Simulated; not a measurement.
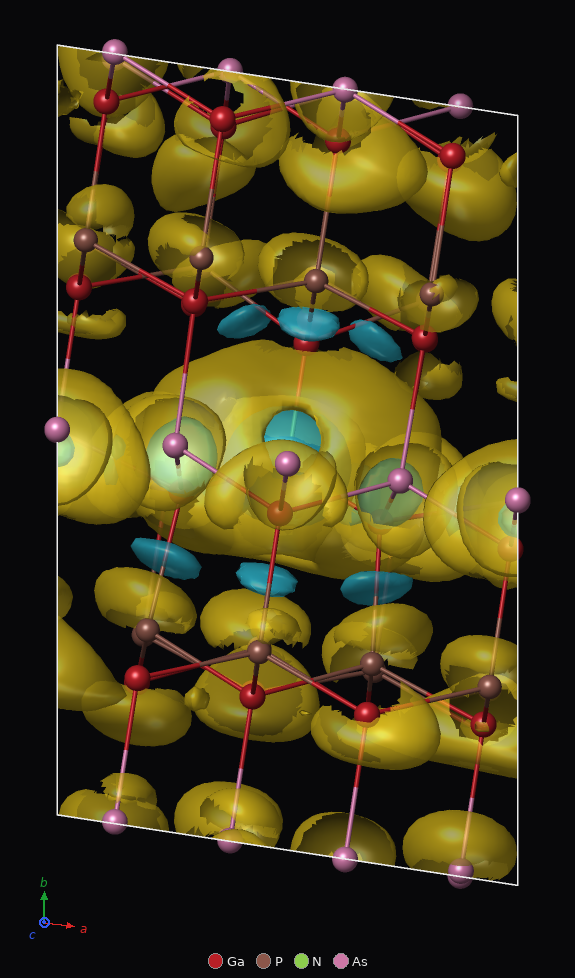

Figure. N on an arsenic site in Ga2AsP (64-site supercell, charge −1 at the neutral defect's positions). Change of density from the neutral defect, for each electron added, positive where density is gained: yellow surfaces at +0.002 and cyan ones at −0.002 1/Å³, in the supercell (defect at the centre) seen along the c axis (the regions close to the nuclei are left out). Cores are masked to 0.8 Å (Ga), 0.8 Å (P), 0.6 Å (N) and 0.8 Å (As).

Host space group R3m; k mesh 2×1×1, Gaussian smearing of 0.05 eV; spin-polarised; the charge is compensated by a uniform background, with no correction for the cell's size. The host cell comes from a database of computed structures, not from a measurement. Periodic copies of the defect are only 7.9 Å apart, so its states may overlap. The defect started at one place with small seeded moments; other sites and spin states weren't tried.

The calculation used DFT PBE, scalar-relativistic, plane waves, PAW.

In a PAW calculation such maps are meaningful between the atoms, not at the nuclei.

**Does the defect hold the charge?**

The map is the change of the whole density, so it holds the host's screening as well as the carrier: under 10 % of it stands above the even share that like atoms far from the site hold, and about 15 % lies on the five atoms within 2.1 Å of the site, out of 64.
Shares are sums over atomic cells sized by the Bader volumes.
Neither charge state keeps a moment in this calculation; in the one with an odd electron count both spins share partly filled bands, which isn't shown to be the ground state.
The charged cell has no gap at its Fermi level and the moment changes by less than the charge: the charge is exchanged largely with partly filled bands or levels, so in this small cell it isn't a clean charge state of the defect, whatever the isolated defect does.

Cost: 4 timed runs behind this (inputs of 64 atoms) took 23 s to 3.8 min of wall time each, on 8 threads of Arm Neoverse V2. Launch command: `dft run input.yaml --threads 8 --pin off --max-ram 16384MiB --backend cpu --events-out ev --progress --plain --runs-dir out`. The machines were shared, so the times are rough. The program was a development build.
